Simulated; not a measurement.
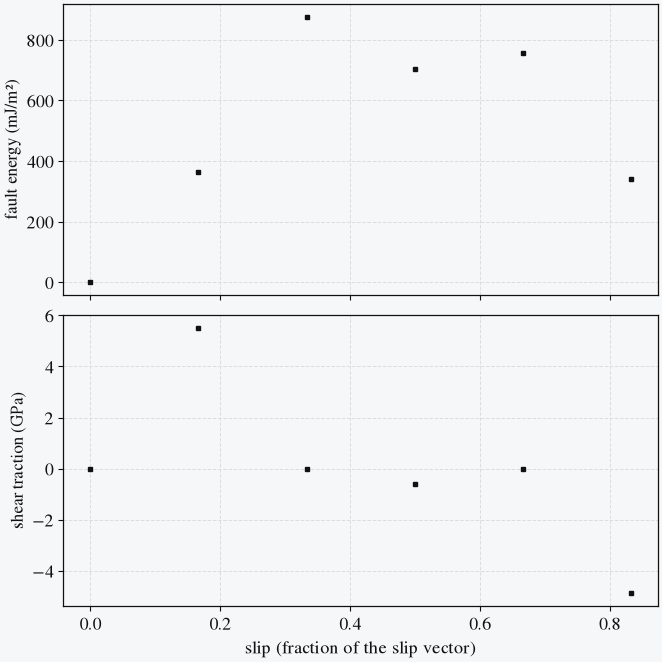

**Figure.** Fault energy and shear traction against slip for Sn, space group Fd-3m (No. 227).

The highest fault energy among the points, a lower bound to the barrier to rigid slip along this vector, is 875 mJ/m² at slip 0.333; a local minimum of 702 mJ/m² at slip 0.5 lies on this line, which needn't make it a metastable fault. The shear traction goes from 0.00 GPa at slip 0.0000 to −4.88 GPa at 0.8333, not monotonically, with a high of 5.50 GPa at 0.1667.

How it was computed, with an electronic-structure code: rigid slide of a crystal across a plane by tilting cell vector c, one fault a cell, unrelaxed, by plane-wave density functional theory with PAW datasets, free energies less that of the undisturbed cell; scalar-relativistic. Level: PBEsol, no spin polarisation.

- wave cutoff: 420 eV
- k mesh: 15×15×6
- occupations: Gaussian
- smearing width: 0.15 eV
- k shift: (0, 0, 0) (mesh steps)
- start: relaxed
- height of the cut: 0 (fraction of cell vector c)
- slip vector: (1, 1) (multiples of cell vectors a and b)

The given structure:
```
CELL_PARAMETERS angstrom
3.27078 -3.27078 0.00000
3.27078 0.00000 -3.27078
6.54156 6.54156 6.54156
ATOMIC_POSITIONS crystal
Sn 0.66667 0.66667 0.54163
Sn 0.00000 0.00000 0.20830
Sn 0.33333 0.33333 0.87497
Sn 0.66667 0.66667 0.79163
Sn 0.00000 0.00000 0.45830
Sn 0.33333 0.33333 0.12497
```

Run times: 6 of the runs behind this (PBEsol single point; inputs of 6 atoms) needed 39 s to 1.7 min of wall time each (median 89 s), on 2 threads of Intel Xeon Platinum 8375C (Ice Lake). Launch command: `dft run input.yaml --threads 2 --pin off --max-ram 5120MiB --backend cpu --events-out ev --progress --plain --runs-dir out`. The hosts were shared with other jobs. The program was a development build.
